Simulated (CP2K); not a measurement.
**BeTe: 6 runs along one coordinate**

System: BeTe (F-43m, 2 atoms in the cell).
Method: Kohn-Sham DFT of a periodic cell, LDA, GTH-PADE with UZH-TZVP basis, no spin polarisation (CP2K 2026.2).

The 6 runs differ only in the geometry, by an even scaling of the cell at fixed fractional positions. The structure derives from an entry of the Crystallography Open Database.

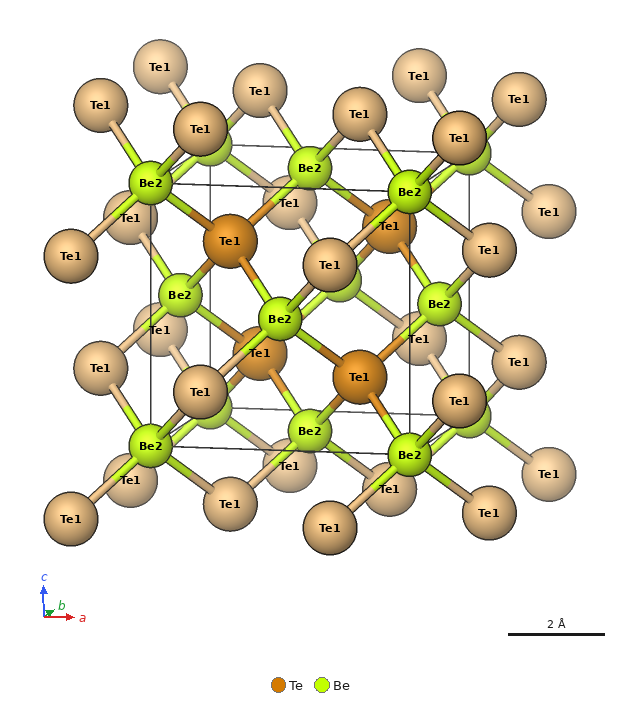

Figure 1. The structure of run 4 (ball-and-stick view of the cell 4 times as large as that of the calculation, set on its symmetry axes, seen slightly off an axis; neighbours outside the cell are drawn fainter; atoms are numbered from 1 in the order of the input).

## Input of run 4
```
&GLOBAL
  PROJECT bete_eos
  RUN_TYPE ENERGY_FORCE
  PRINT_LEVEL LOW
&END GLOBAL
&FORCE_EVAL
  METHOD QS
  STRESS_TENSOR ANALYTICAL
  &DFT
    BASIS_SET_FILE_NAME BASIS_MOLOPT_UZH
    POTENTIAL_FILE_NAME GTH_POTENTIALS
    WFN_RESTART_FILE_NAME previous-RESTART.kp
    &MGRID
      CUTOFF 850
      REL_CUTOFF 60
      NGRIDS 5
    &END MGRID
    &QS
      METHOD GPW
      EPS_DEFAULT 1.0E-9
    &END QS
    &KPOINTS
      SCHEME MONKHORST-PACK 8 8 8
      GAMMA_CENTERED T
      SYMMETRY T
      SYMMETRY_BACKEND SPGLIB
    &END KPOINTS
    &SCF
      SCF_GUESS RESTART
      EPS_SCF 1.0E-6
      MAX_SCF 100
      ADDED_MOS 10
      CHOLESKY OFF
      EPS_EIGVAL 1.0E-7
      &DIAGONALIZATION ON
        ALGORITHM STANDARD
      &END DIAGONALIZATION
      &MIXING ON
        METHOD BROYDEN_MIXING
        ALPHA 0.4
        BETA 1.5
        NBUFFER 8
      &END MIXING
      &SMEAR ON
        METHOD FERMI_DIRAC
        ELECTRONIC_TEMPERATURE [K] 580.226
      &END SMEAR
    &END SCF
    &XC
      &XC_FUNCTIONAL
        &LDA_X
        &END LDA_X
        &LDA_C_PW
        &END LDA_C_PW
      &END XC_FUNCTIONAL
    &END XC
    &PRINT
      &KPOINTS ON
      &END KPOINTS
      &MULLIKEN ON
      &END MULLIKEN
      &MO ON
        ENERGIES T
        OCCUPATION_NUMBERS T
        &EACH
          QS_SCF 0
        &END EACH
        ADD_LAST NUMERIC
      &END MO
    &END PRINT
  &END DFT
  &SUBSYS
    &CELL
      A 3.9433151819 0.0000000000 0.0000000000
      B 1.9716575910 3.4150111227 0.0000000000
      C 1.9716575910 1.1383370409 3.2197033635
      PERIODIC XYZ
    &END CELL
    &COORD
      SCALED
      Te  0.7500000000 0.7500000000 0.7500000000
      Be  0.0000000000 0.0000000000 0.0000000000
    &END COORD
    &KIND Te
      BASIS_SET TZVP-MOLOPT-PBE-GTH-q6
      POTENTIAL GTH-PADE-q6
    &END KIND
    &KIND Be
      BASIS_SET TZVP-MOLOPT-PBE-GTH-q4
      POTENTIAL GTH-PADE-q4
    &END KIND
    &PRINT
      &ATOMIC_COORDINATES ON
      &END ATOMIC_COORDINATES
      &CELL ON
      &END CELL
      &SYMMETRY ON
      &END SYMMETRY
    &END PRINT
  &END SUBSYS
  &PRINT
    &FORCES ON
    &END FORCES
    &STRESS_TENSOR ON
    &END STRESS_TENSOR
  &END PRINT
&END FORCE_EVAL
```

Command:
```bash
OMP_NUM_THREADS=1 cp2k.psmp -i bete_eos.inp -o bete_eos.out
```

Run 5 differs from it as follows:
```diff
-      A 3.9433151819 0.0000000000 0.0000000000
-      B 1.9716575910 3.4150111227 0.0000000000
-      C 1.9716575910 1.1383370409 3.2197033635
+      A 3.9689218422 0.0000000000 0.0000000000
+      B 1.9844609211 3.4371871410 0.0000000000
+      C 1.9844609211 1.1457290470 3.2406111141
```

## Results, with one run withheld

| run | volume per atom (Å³) | free energy per atom, from the lowest run given (meV) | pressure (GPa) | gap on the mesh (eV) |
| --- | --- | --- | --- | --- |
| 1 | 19.979 | 33.37 | 6.43 | 2.40 |
| 2 | 20.404 | 18.70 | 4.65 | 2.45 |
| 3 | 20.829 | 8.53 | 3.04 | 2.49 |
| 4 | 21.679 | 0.00 | 0.26 | 2.58 |
| 5 | 22.104 | ? | ? | ? |
| 6 | 22.529 | 4.88 | −2.02 | 2.65 |

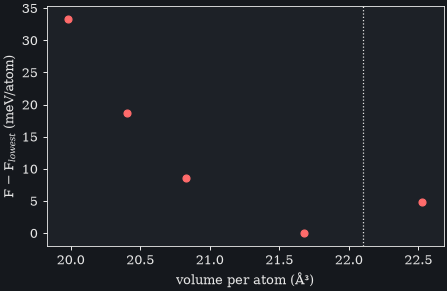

Figure 2. Free energy per atom of the runs given; the dotted line marks run 5.

Fit the runs given and predict run 5.

A cubic polynomial in V^(−2/3) (the Birch–Murnaghan form), fitted to the 5 runs given, misses them by under 0.01 meV per atom. With x = V^(−2/3) − 0.13116 Å⁻², it reads F = 4.838 + 3395.3 x + 5.8695e+05 x² − 9972.6 x³ (meV per atom). At run 5 it gives 0.92 meV per atom, and the run itself gives 0.92. The slope of the fit gives a pressure −dF/dV of −0.94 GPa there, and the run prints −0.94 GPa. The fit has its minimum at 21.768 Å³ per atom, where V d²F/dV² gives 63.2 GPa: the bulk modulus at this level, since symmetry fixes the shape and the positions. The gap on the mesh goes, without turning, from 2.40 eV in run 1 to 2.65 eV in run 6; run 5 has 2.62 eV. These are gaps of this functional on this mesh, which can miss the band edges; they aren't the measured gap.

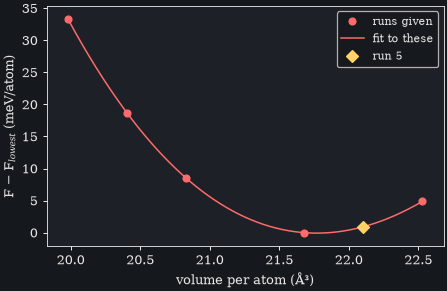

Figure 3. The fit and the withheld run.

## Some lines of the output (run 5)
```
[...]
 MO| Band gap:            0.155094 a.u.          4.220336 eV
 MO| Band gap:            0.192677 a.u.          5.243021 eV
 MO| Band gap:            0.191594 a.u.          5.213547 eV
 MO| Band gap:            0.185765 a.u.          5.054933 eV
 MO| Band gap:            0.199796 a.u.          5.436715 eV
 MO| Band gap:            0.201394 a.u.          5.480211 eV
 MO| Band gap:            0.203010 a.u.          5.524188 eV
 MO| Band gap:            0.184801 a.u.          5.028702 eV
 MO| Band gap:            0.175206 a.u.          4.767595 eV
 MO| Band gap:            0.194492 a.u.          5.292388 eV
 MO| Band gap:            0.229921 a.u.          6.256461 eV
 MO| Band gap:            0.254969 a.u.          6.938069 eV
 MO| Band gap:            0.258639 a.u.          7.037927 eV
 MO| Band gap:            0.228073 a.u.          6.206190 eV
```

Run times: 6 timed runs behind this (LDA single point; inputs of 2 atoms) took 8.2 to 9.6 s of wall time each (median 9 s), on one thread of Arm Neoverse V1. The hosts were shared, so the times are rough.
